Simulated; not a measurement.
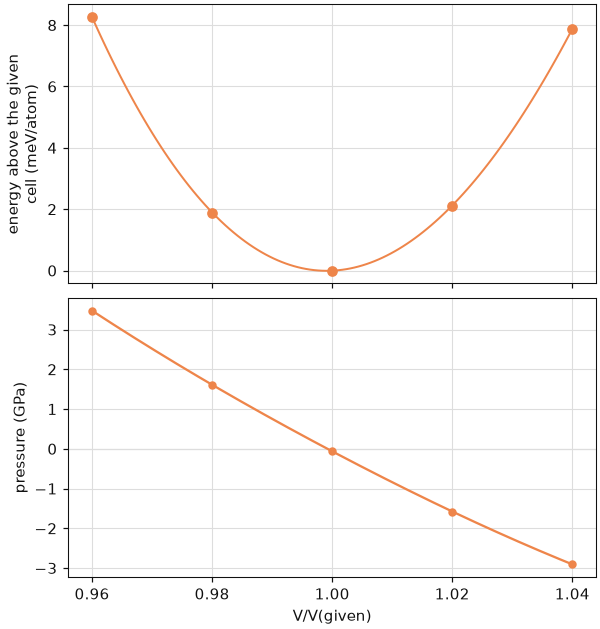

The figure shows the energy above the given cell and pressure against V/V(given) for LuAl₂Ge₂, space group P-3m1 (No. 164).

Cell as given: a = 4.231 Å, b = 4.231 Å, c = 6.524 Å, α = 90.00°, β = 90.00°, γ = 120.00°; 5 atoms.

Computed with an electronic-structure code: plane-wave density functional theory, PAW datasets, Gaussian smearing 0.05 eV: equation of state, the given cell scaled in volume with shape and atoms relaxed at each volume (as far as symmetry leaves them free); third-order Birch-Murnaghan fit. Level: HSE06, no spin polarisation.

| setting | value |
| --- | --- |
| PAW set | soft_2 |
| wave cutoff | 420 eV |
| k mesh | 6×6×4 |
| symmetry use | detected |

V(given) is 20.23 Å³/atom.

The numbers behind the figure:

| V/V(given) | energy above the given cell (meV/atom) | pressure (GPa) |
| --- | --- | --- |
| 0.96 | 8.26 | 3.475 |
| 0.98 | 1.89 | 1.611 |
| 1.00 | 0.00 | −0.063 |
| 1.02 | 2.12 | −1.577 |
| 1.04 | 7.88 | −2.907 |

Limits of the calculation: filled bands differ between k-points; stress loosely converged; the mesh of this hybrid run is coarse for a metal.

Wall-clock times with 5 atoms in the input, where recorded: HSE06 fixed-volume relaxation (4 runs), 3 to 3.6 min each; HSE06 single point, 9.2 min. They ran on 4 threads of Arm Neoverse V2. The times give a sense of scale, and aren't a controlled comparison. The hosts were shared, so the times are rough. The program was a development build.
